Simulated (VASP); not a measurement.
# NiCl2: 5 runs along one coordinate

System: NiCl2 (R-3m, 3 atoms in the cell).
Method: Kohn-Sham DFT of a periodic cell, PBE, VASP PAW PBE potentials, recommended, spin-polarised (VASP 6.6.1).

The 5 runs differ only in the geometry, by an even scaling of the cell at fixed fractional positions. The structure derives from an entry of the Crystallography Open Database.

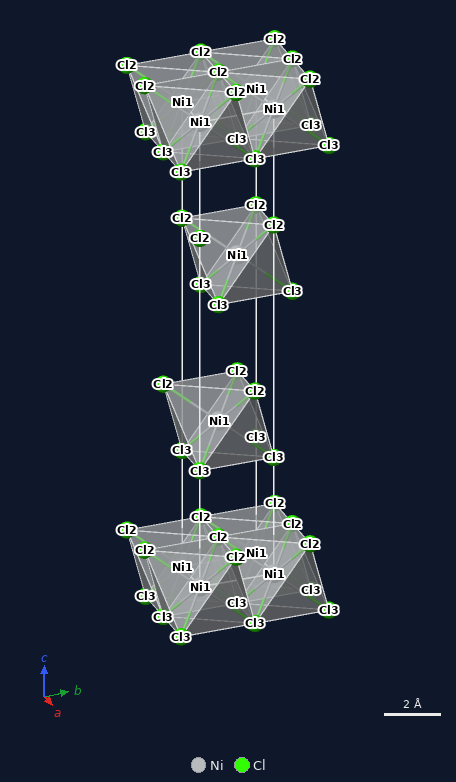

Figure 1. The structure of run 3 (polyhedral view of the cell 3 times as large as that of the calculation, set on its symmetry axes, seen slightly off an axis; polyhedra are completed across the faces of the cell; atoms are numbered from 1 in the order of the input).

### INCAR of run 3
```
PREC = Accurate
ENCUT = 520
EDIFF = 1E-7
ISMEAR = -1
SIGMA = 0.05
LREAL = F
LASPH = T
NELM = 100
ALGO = Normal
ISIF = 2
LWAVE = F
LCHARG = F
ISPIN = 2
MAGMOM = 1 0 0
LORBIT = 11
LMAXMIX = 4
GGA = PE
NBANDS = 23
```

### KPOINTS of run 3
```
regular mesh
0
Gamma
  9 9 9
```

### POSCAR of run 3
```
NiCl2
1.0
    1.7596103800      1.0159115266      5.7395514042
   -1.7596103800      1.0159115266      5.7395514042
    0.0000000000     -2.0318230531      5.7395514042
Ni Cl
1 2
Direct
    0.0000000000      0.0000000000      0.0000000000
    0.7500000000      0.7500000000      0.7500000000
    0.2500000000      0.2500000000      0.2500000000
```

Command:
```bash
cat potpaw_PBE.64/Ni/POTCAR potpaw_PBE.64/Cl/POTCAR > POTCAR
mpirun -np 1 vasp_std > vasp.out
```

Lattice vectors (Å) and fractional positions of run 3:
```
   1.759610    1.015912    5.739551
  -1.759610    1.015912    5.739551
   0.000000   -2.031823    5.739551
Ni  0.000000  0.000000  0.000000
Cl  0.750000  0.750000  0.750000
Cl  0.250000  0.250000  0.250000
```

Run 2 has the same physical settings and fractional positions; its lattice vectors (Å) are:
```
   1.747558    1.008953    5.700238
  -1.747558    1.008953    5.700238
   0.000000   -2.017906    5.700238
```

### Results, with one run withheld

```csv
run,volume per atom (Å³),"free energy per atom, from the lowest run given (meV)",pressure (GPa),gap on the mesh (eV)
1,19.683,0.00,−1.95,1.02
2,20.101,?,?,?
3,20.520,15.43,−3.98,1.07
4,20.939,26.81,−4.82,1.10
5,21.358,40.25,−5.56,1.11
```

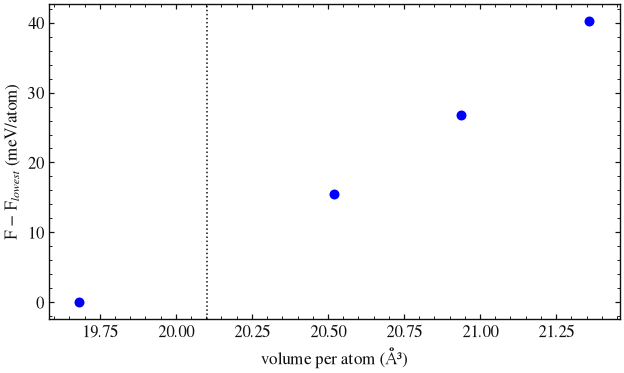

Figure 2. Free energy per atom of the runs given; the dotted line marks run 2.

Estimate the energy of run 2 from the others.

A quadratic polynomial in V^(−2/3) (the Birch–Murnaghan form), fitted to the 4 runs given, misses them by at most 0.01 meV per atom. With x = V^(−2/3) − 0.13303 Å⁻², it reads F = 17.687 − 5952 x + 4.0632e+05 x² (meV per atom). At run 2 it gives 6.41 meV per atom, and the run itself gives 6.39. The slope of the fit gives a pressure −dF/dV of −2.97 GPa there, and the run prints −3.03 GPa. The two needn't agree exactly: the fit is approximate, and the printed stress carries an error of its own. The fit has no minimum inside this range. The gap on the mesh goes, without turning, from 1.02 eV in run 1 to 1.11 eV in run 5; run 2 has 1.05 eV. These are gaps of this functional on this mesh, which can miss the band edges; they aren't the measured gap.

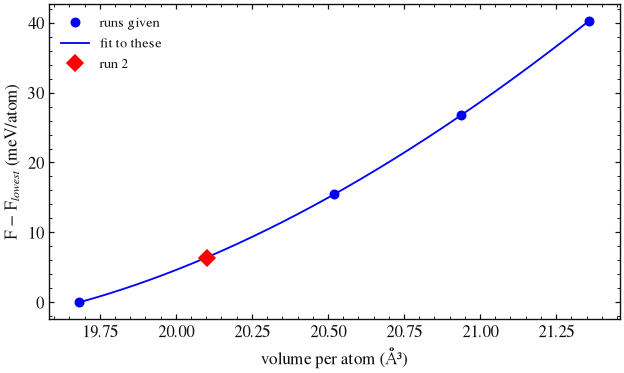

Figure 3. The fit and the withheld run.

### OSZICAR and lines of OUTCAR (run 2)
```
N       E                     dE             d eps       ncg     rms          rms(c)
DAV:   1     0.172652298580E+03    0.17265E+03   -0.10254E+04  7836   0.100E+03
DAV:   2     0.568030827696E+01   -0.16697E+03   -0.15475E+03  8471   0.247E+02
DAV:   3    -0.114471946389E+02   -0.17128E+02   -0.16757E+02  9815   0.845E+01
DAV:   4    -0.118143197206E+02   -0.36713E+00   -0.36671E+00  9343   0.129E+01
DAV:   5    -0.118252710758E+02   -0.10951E-01   -0.10950E-01 10989   0.229E+00    0.138E+01
DAV:   6    -0.113942883066E+02    0.43098E+00   -0.12817E+01 10069   0.545E+01    0.167E+01
DAV:   7    -0.108542825944E+02    0.54001E+00   -0.31576E+00  9445   0.430E+01    0.570E+00
DAV:   8    -0.108830949760E+02   -0.28812E-01   -0.36535E-01  9971   0.360E+00    0.316E+00
DAV:   9    -0.108740898138E+02    0.90052E-02   -0.17944E-02 11601   0.325E+00    0.784E-01
DAV:  10    -0.108765936827E+02   -0.25039E-02   -0.93380E-03 11987   0.131E+00    0.299E-01
DAV:  11    -0.108760555256E+02    0.53816E-03   -0.13443E-03 11097   0.853E-01    0.932E-02
DAV:  12    -0.108761286889E+02   -0.73163E-04   -0.86706E-04 10650   0.193E-01    0.692E-02
DAV:  13    -0.108761378574E+02   -0.91686E-05   -0.55551E-05 11032   0.107E-01    0.423E-02
DAV:  14    -0.108761426781E+02   -0.48207E-05   -0.15538E-05 10099   0.480E-02    0.178E-02
DAV:  15    -0.108761443172E+02   -0.16391E-05   -0.52228E-06 10214   0.279E-02    0.526E-03
DAV:  16    -0.108761445413E+02   -0.22404E-06   -0.71887E-07 11608   0.941E-03    0.335E-03
DAV:  17    -0.108761445868E+02   -0.45570E-07   -0.33283E-07  8425   0.448E-03
   1 F= -.10876145E+02 E0= -.10876144E+02  d E =-.207573E-05  mag=     2.0000
[... from OUTCAR:]
  free energy    TOTEN  =       -10.87614459 eV
  energy without entropy =      -10.87614251  energy(sigma->0) =      -10.87614355
 E-fermi :   3.0541     XC(G=0):  -9.4908     alpha+bet : -9.2132
  free  energy   TOTEN  =       -10.8761445868 eV
  energy  without entropy=      -10.8761425111  energy(sigma->0) =      -10.87614355
```

Notes: Semilocal DFT without U tends to delocalise the d electrons of such compounds and to underestimate the gap.

Wall-clock times with 3 atoms in the input: PBE single point, 9.5 min; PBE equation of state (4 runs), 9.5 to 9.9 min each. They ran on one MPI rank of Intel Xeon Platinum 8488C (Sapphire Rapids). This isn't a like-for-like benchmark. The hosts were shared with other jobs, which can slow a run.
